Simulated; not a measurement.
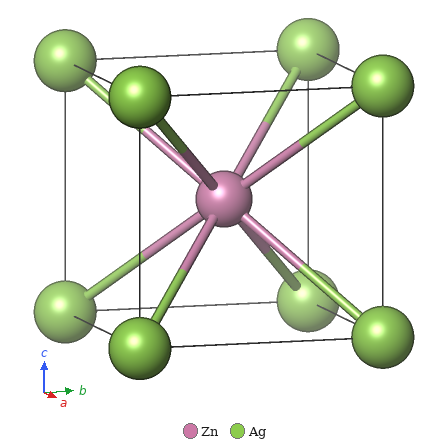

System: ZnAg, space group Pm-3m (No. 221). The picture shows the conventional cell.

Starting cell:
```yaml
crystal:
  lattice:
    - [3.15600, 0.00000, 0.00000]
    - [0.00000, 3.15600, 0.00000]
    - [0.00000, 0.00000, 3.15600]
  atoms:
    - { symbol: Zn, position: [0.50000, 0.50000, 0.50000] }
    - { symbol: Ag, position: [0.00000, 0.00000, 0.00000] }
```

Method: volume and cell lengths of one structure relaxed by several density functionals; plane waves with PAW datasets, Γ-centred k mesh. All runs: no spin polarisation.

- occupations: Gaussian
- smearing width: 0.1 eV

The space group named is that of the starting cell.

Predict the volume by functional. The cases: PBE; PBEsol; PBE+D3(BJ).

PBEsol gives 15.134 Å³/atom, PBE+D3(BJ) 15.282 Å³/atom and PBE 16.117 Å³/atom.

| functional | volume (Å³/atom) |
| --- | --- |
| PBE | 16.117 |
| PBEsol | 15.134 |
| PBE+D3(BJ) | 15.282 |

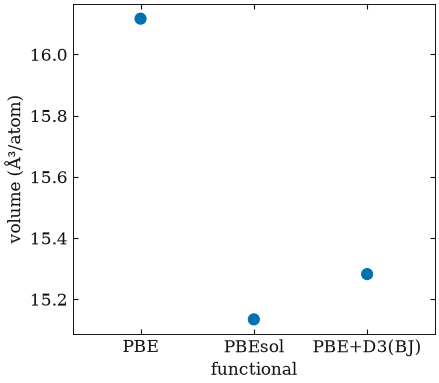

Time and hardware: 3 of the runs behind this (inputs of 2 atoms) took 9.1 to 23 s of wall time each, on 1 to 2 threads of Arm Neoverse V1 (where recorded). Some hosts were shared, so the times are rough. The program was a development build.
